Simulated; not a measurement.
Here is a crystal structure:

```xyz
10
Lattice="4.3740 0.0000 0.0000 0.0000 4.3740 0.0000 0.0000 0.0000 7.9300" Properties=species:S:1:pos:R:3 pbc="T T T"
Sn    0.0000    0.0000    0.0000
F     0.0000    0.0000    1.8794
F     2.1870    2.1870    2.0856
F     0.0000    2.1870    0.0000
F     2.1870    0.0000    0.0000
Sn    2.1870    2.1870    3.9650
F     2.1870    2.1870    5.8444
F     0.0000    0.0000    6.0506
F     2.1870    0.0000    3.9650
F     0.0000    2.1870    3.9650
```

Say what kind of structure these coordinates give.

This is SnF$_{4}$. The structure has I4/mmm (No. 139) symmetry and a body-centred tetragonal lattice. With Z = 2, the cell contains 2 Sn, 8 F. Around each Sn lie six F in a distorted octahedral arrangement at 1.88 to 2.19 Å. F takes two kinds of site: 4e with one Sn at 1.88 Å; 4c with two Sn in a linear arrangement at 2.19 Å. The bonds build SnF4 layers parallel to (001).

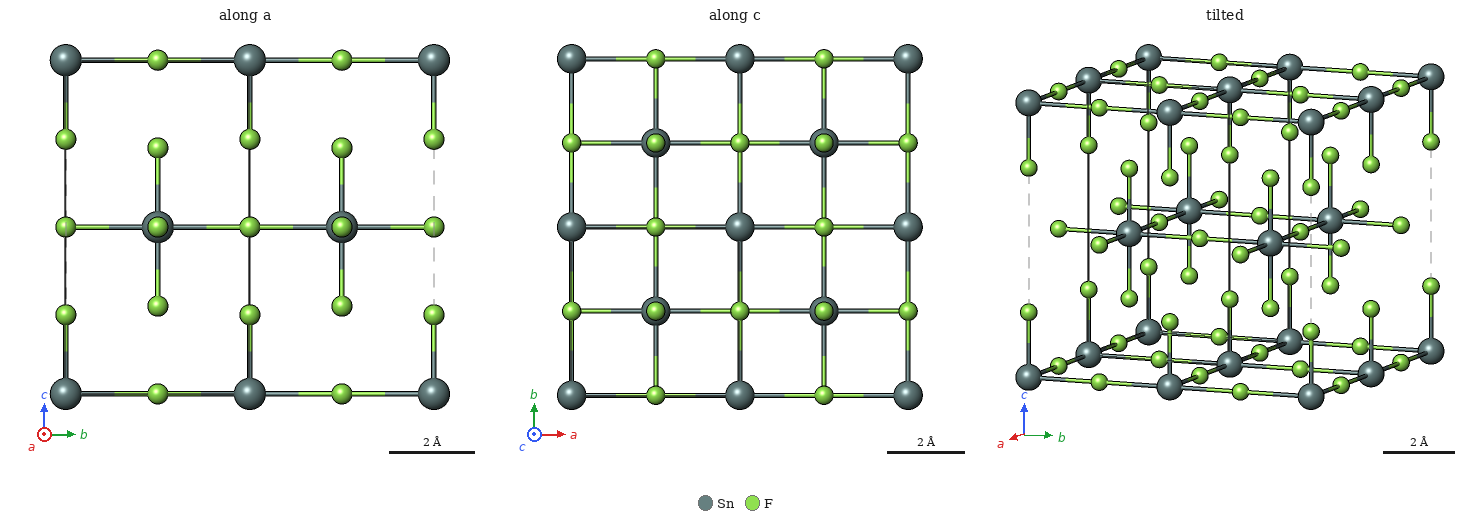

The image is a ball-and-stick drawing of a crystal, viewed along the a axis, along the c axis and slightly off an axis. The drawing covers 2×2×1 cells, and the solid lines enclose one conventional unit cell. Colours: tin teal, fluorine green.

The structure comes from a structure as deposited in the Crystallography Open Database. The cell was then strained or its atoms displaced on purpose. The program was used for an electronic-structure calculation on it.

At this level of theory the run's own cell isn't at rest (stretched, at -8 GPa), so its distances can differ from those at equilibrium, the more so the softer the solid.

The PBEsol single point behind this (5 atoms in its input) needed 9.8 s on one thread of Arm Neoverse V1, with a peak memory of 0.38 GiB. Launch command: `dft run input.yaml --threads 1 --pin off --max-ram 2560MiB --backend cpu --events-out ev --progress --plain --runs-dir out`. The host was shared with other jobs. The program was a development build.
